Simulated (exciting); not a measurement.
## A series of single points on Sr

System: Sr (1 atom in the cell).
Method: Kohn-Sham DFT of a periodic cell, LDA, all-electron LAPW+lo, shipped species files, no spin polarisation (exciting sodium).

The 7 runs differ only in the geometry, by an even scaling of the cell at fixed fractional positions. The structure derives from an entry of the Crystallography Open Database.

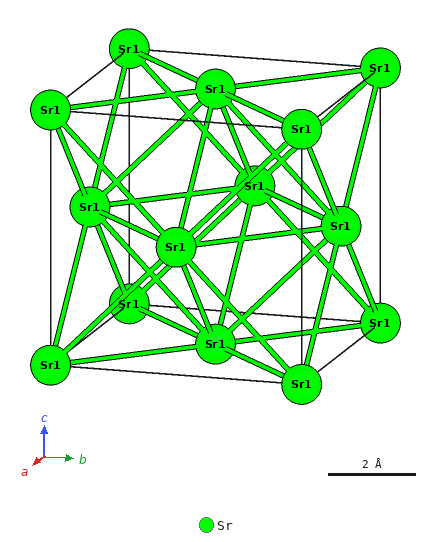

Figure 1. The structure of run 4 (ball-and-stick view of the cell 4 times as large as that of the calculation, set on its symmetry axes, seen slightly off an axis; atoms are numbered from 1 in the order of the input). An atom can appear more than once, as a periodic image.

## Input of run 4
```
<input>
  <title>Sr</title>
  <structure speciespath="./" tshift="false">
    <crystal scale="1">
      <basevect>0.000000000000 5.749208275255 5.749208275255</basevect>
      <basevect>5.749208275255 0.000000000000 5.749208275255</basevect>
      <basevect>5.749208275255 5.749208275255 0.000000000000</basevect>
    </crystal>
    <species speciesfile="Sr.xml" rmt="2.3">
      <atom coord="0.000000000000 0.000000000000 0.000000000000"/>
    </species>
  </structure>
  <groundstate do="fromscratch" ngridk="8 8 8" rgkmax="9" gmaxvr="14" lmaxapw="10" lmaxmat="10" lmaxvr="8" xctype="LDA_PW" stype="Fermi Dirac" swidth="0.00073499" nempty="8" ValenceRelativity="iora*" epsengy="1e-05" epspot="1e-05" maxscl="60" outputlevel="high"/>
</input>
```

Command:
```bash
OMP_NUM_THREADS=1 exciting_smp
```

Run 3 has the same physical settings and fractional positions; its lattice vectors (Å) are:
```
   0.000000    3.021931    3.021931
   3.021931    0.000000    3.021931
   3.021931    3.021931    0.000000
```

## Results, with one run withheld

| run | volume per atom (Å³) | free energy per atom, from the lowest run given (meV) |
| --- | --- | --- |
| 1 | 52.940 | 0.00 |
| 2 | 54.067 | 8.28 |
| 3 | 55.193 | ? |
| 4 | 56.319 | 28.82 |
| 5 | 57.446 | 40.85 |
| 6 | 58.572 | 53.89 |
| 7 | 59.698 | 67.85 |

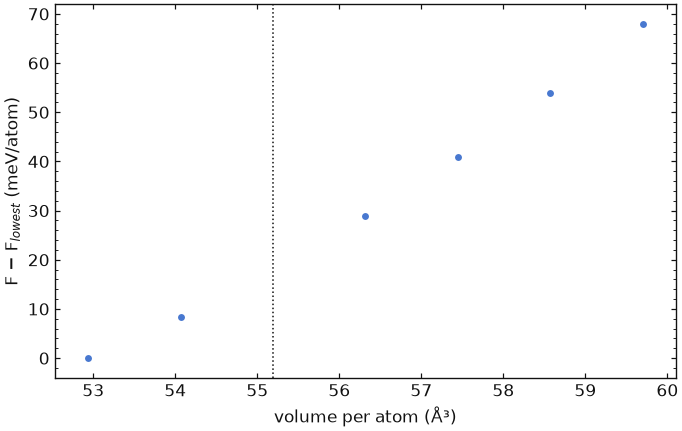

Figure 2. Free energy per atom of the runs given; the dotted line marks run 3.

What should run 3 give?

A cubic polynomial in V^(−2/3) (the Birch–Murnaghan form), fitted to the 6 runs given, misses them by under 0.01 meV per atom. With x = V^(−2/3) − 0.06798 Å⁻², it reads F = 29.847 − 12797 x + 9.1724e+05 x² − 4.0005e+06 x³ (meV per atom). At run 3 it gives 17.93 meV per atom, and the run itself gives 17.96. The fit has no minimum inside this range.

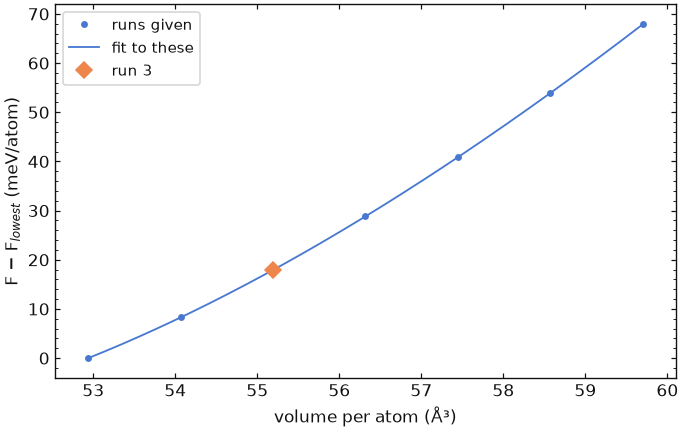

Figure 3. The fit and the withheld run.

## Some lines of the output (run 3)
```
[...]
 DOS at Fermi energy (states/Ha/cell)       :        25.40839226
 Absolute change in total energy   (target) :  0.475324E-03  ( 0.100000E-04)
 Total energy                               :     -3176.18326696
 DOS at Fermi energy (states/Ha/cell)       :        25.40831555
 Absolute change in total energy   (target) :  0.246756E-04  ( 0.100000E-04)
 Total energy                               :     -3176.18326831
 Fermi energy                               :         0.13347112
 DOS at Fermi energy (states/Ha/cell)       :        25.40834160
 Absolute change in total energy   (target) :  0.135605E-05  ( 0.100000E-04)
 Total energy                               :     -3176.18326839
 DOS at Fermi energy (states/Ha/cell)       :        25.40833686
 Absolute change in total energy   (target) :  0.745463E-07  ( 0.100000E-04)
 Total energy                               :     -3176.18326852
 DOS at Fermi energy (states/Ha/cell)       :        25.40833427
```

Cost: 7 timed runs behind this (LDA equation of state) needed 23 to 28 s of wall time each (median 25 s), on one thread of Intel Xeon 6975P-C (Granite Rapids). The hosts were shared with other jobs.
